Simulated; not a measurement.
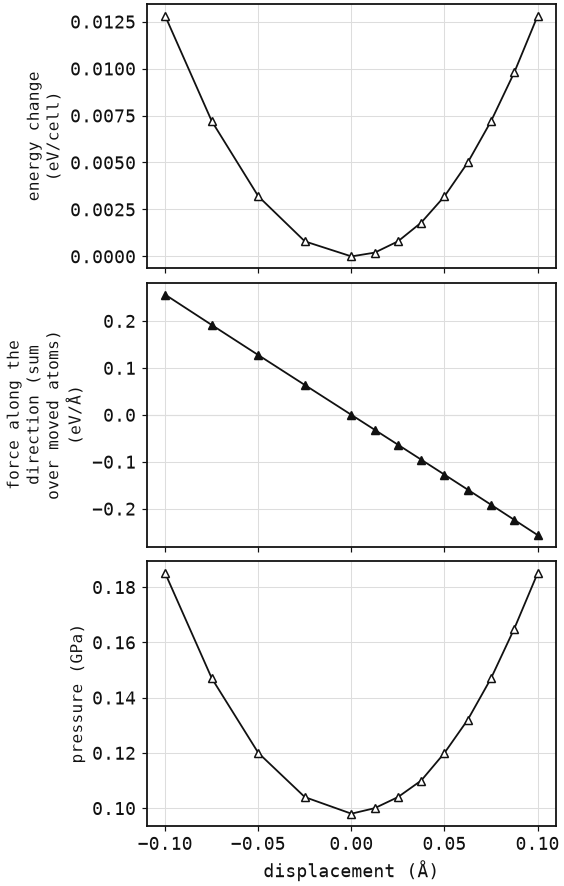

The plot gives the computed energy change, force along the direction (sum over moved atoms) and pressure against displacement for SrAl₂H₂, space group P-3m1 (No. 164).

The given structure:
```
CELL_PARAMETERS angstrom
4.52530 0.00000 0.00000
-2.26265 3.91902 0.00000
0.00000 0.00000 4.72140
ATOMIC_POSITIONS crystal
Sr 0.00000 0.00000 0.00000
Al 0.33333 0.66667 0.45890
Al 0.66667 0.33333 0.54110
H 0.33333 0.66667 0.09760
H 0.66667 0.33333 0.90240
```

How it was computed, with an electronic-structure code: all atoms of one element of a crystal moved along a line, all else fixed, by plane-wave density functional theory with PAW datasets, free energies less that of the undisturbed cell, pressure positive in compression; scalar-relativistic. Level: r2SCAN, no spin polarisation.

wave cutoff 500 eV; k mesh 12×12×10; occupations Gaussian; smearing width 0.15 eV; k shift (0, 0, 0) (mesh steps); start as given; moved element Sr; direction (0, 0, 1) (Cartesian unit vector).

The points at displacement −0.075, −0.025, 0.05 and 0.1 follow from computed ones by symmetry.

Q: Where is the energy change lowest, and are there other minima?

A: The lowest computed point is at displacement 0.0000 Å (0.0000 eV/cell), and no other minimum shows.

Q: Read off the course of the force along the direction (sum over moved atoms).

A: It falls from 0.2561 eV/Å at displacement −0.1000 Å to −0.2561 eV/Å at 0.1000 Å, and changes sign near 0.000 Å.

Note: reference crystal is not relaxed.

Timing: 9 of the runs behind this (r2SCAN single point; inputs of 5 atoms) took 40 to 74 s of wall time each (median 55 s), on one thread of Arm Neoverse V1. Launch command: `dft run input.yaml --threads 1 --pin off --max-ram 2560MiB --backend cpu --events-out ev --progress --plain --runs-dir out`. The hosts were shared, so the times are rough. The program was a development build.
